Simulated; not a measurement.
Given this structure:

```xyz
4
Lattice="3.9044 0.0000 0.0000 -1.9522 3.3813 0.0000 0.0000 0.0000 6.4537" Properties=species:S:1:pos:R:3 pbc="T T T"
Si    1.9522    1.1271    5.6435
Si    0.0000    2.2542    2.4167
Ge    1.9522    1.1271    3.2303
Ge    0.0000    2.2542    0.0034
```

Q: What does this file describe?

A: The formula is SiGe. The structure has P6_3mc (No. 186) symmetry and a primitive hexagonal lattice. It belongs to the family called wurtzite. In the cell are 2 Si, 2 Ge, which makes 2 formula units. The polyhedra are GeSi4 tetrahedra; they share corners. The Si atoms are each bonded to four Ge in a tetrahedral arrangement at 2.40 to 2.41 Å. The neighbours of Ge are four Si in a tetrahedral arrangement at 2.40 to 2.41 Å. The bonds build a three-dimensional framework.

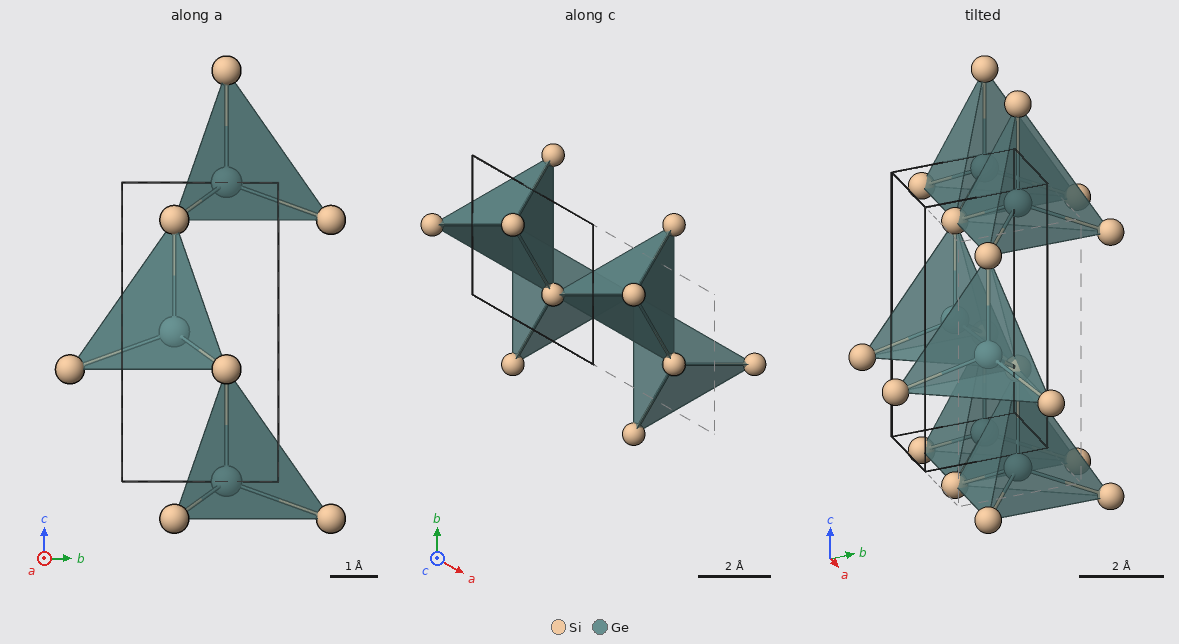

The image is a polyhedral drawing of a crystal, viewed along the a axis, along the c axis and slightly off an axis. The solid box is one conventional unit cell, and 2×1×1 cells are shown. Some atoms of the next cells are drawn as well.

It goes back to a structure listed in the Materials Project. Earlier steps of the study may have refined or changed the cell and positions. It was the input of a calculation with the program.

Cost: a run of the r2SCAN single point behind this (8 atoms in its input) took 29 s on one thread of AMD EPYC (Zen 3), with a peak memory of 0.74 GiB. The command was `dft run input.yaml --threads 1 --pin off --max-ram 2560MiB --backend cpu --events-out ev --progress --plain --runs-dir out`. The host was shared with other jobs. The program was a development build.
